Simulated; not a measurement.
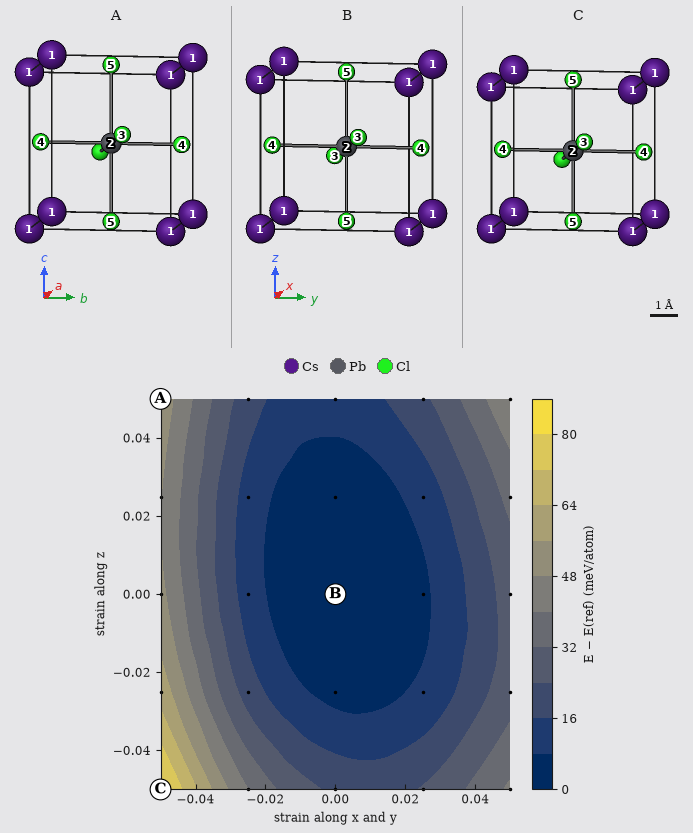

Energy scan for a crystal of CsPbCl3 (Pm-3m), in which the cell is strained equally along x and y and separately along z, with the atoms kept at their fractional coordinates. x, y and z are the Cartesian axes of the input. The map is interpolated between the computed points (dots). The lettered frames are marked on it. The picture is a ball-and-stick view of the cell of the calculation, seen along the a axis, with a slight tilt.

Level of theory: DFT PBEsol, scalar-relativistic, plane waves, PAW. Settings: plane-wave cutoff 420 eV; k-point mesh 6 × 6 × 6; occupations gaussian; smearing width 0.05 eV; no spin polarisation. Energies (free energies at the smearing named) are counted from the cell as listed in its source, which wasn't relaxed.

Q: Describe the energy landscape.

A: In pairs of (strain along x and y; strain along z): the lowest computed point lies at (0.000, 0.000) (0.0 meV/atom), the highest at (−0.050, −0.050) (83.2 meV/atom). The valley is tilted: raising the in-plane strain is made harder by raising the strain along z. Over the ranges scanned the energy rises more along the first axis, the in-plane strain. The pressure runs from −2.5 GPa at (0.050, 0.050) to 5.9 GPa at (−0.050, −0.050). The frames lie at A (−0.050, 0.050): 52.9 meV/atom, B (0.000, 0.000): 0.0 meV/atom, C (−0.050, −0.050): 83.2 meV/atom.

The computed points:

Rows: strain along x and y; columns: strain along z; values in meV/atom.

```csv
,−0.050,−0.025,0.000,0.025,0.050
−0.050,83.2,61.0,50.3,48.4,52.9
−0.025,40.1,20.6,12.5,13.0,19.8
0.000,22.6,5.7,0.0,2.8,11.7
0.025,24.6,10.0,6.6,11.5,22.4
0.050,41.3,28.9,27.5,34.3,47.0
```

Cost: 25 of the runs behind this (PBEsol single point; inputs of 5 atoms) needed 6.5 to 21 s of wall time each (median 13 s), on one thread of Arm Neoverse V1. Launch command: `dft run input.yaml --threads 1 --pin off --max-ram 2560MiB --backend cpu --events-out ev --progress --plain --runs-dir out`. The hosts were shared, and the program was a development build.
